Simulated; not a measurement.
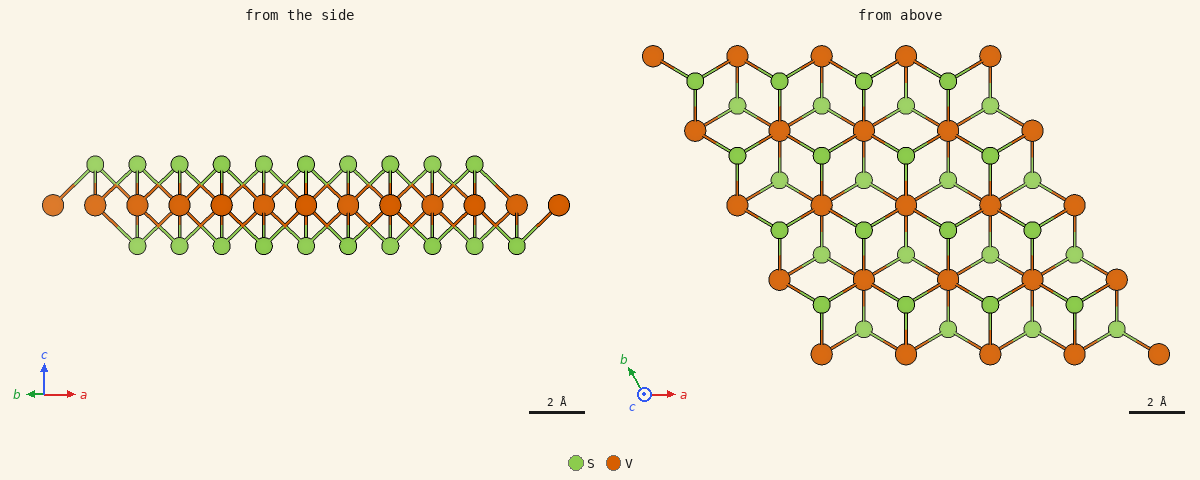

A ball-and-stick picture of a periodic sheet, seen from the side and from above. The surface normal points up in side views; the vacuum is left out. 4×4 cells are drawn in the plane, with atoms at the edges repeated.

The cell holds 1 V, 2 S.

**What do the upper and lower surfaces expose?**

The top face ends in S, the bottom face in S. The two faces are alike.

**Give the thickness from the bottom atom to the top atom.**

About 3.0 Å from the lowest to the highest atom.

**State the number of planes and their content from above.**

Three planes: S / V / S.

**What does the bonding look like?**

Each S atom is coordinated by three V in a trigonal pyramidal arrangement at about 2.3 Å. Around each V lie six S in a distorted octahedral arrangement at about 2.3 Å. Some metal-metal contacts may not be counted. The contacts within bonding distance build VS2 layers parallel to the surface.

The structure comes from a structure based on an entry of the Materials Project, from which a slab or single sheet was cut. The cell was then strained or its atoms displaced on purpose. The atoms were relaxed in a fixed cell with DFT PBE+D3(BJ), scalar-relativistic, plane waves, PAW.

Run time: the PBE+D3(BJ) relaxation behind this (3 atoms in its input) took 29 s of wall time on 2 threads (processor not recorded). Command: `dft run input.yaml --threads 2 --pin off --max-ram 6144MiB --backend cpu --events-out ev --progress --plain --runs-dir out`. The program was a development build.
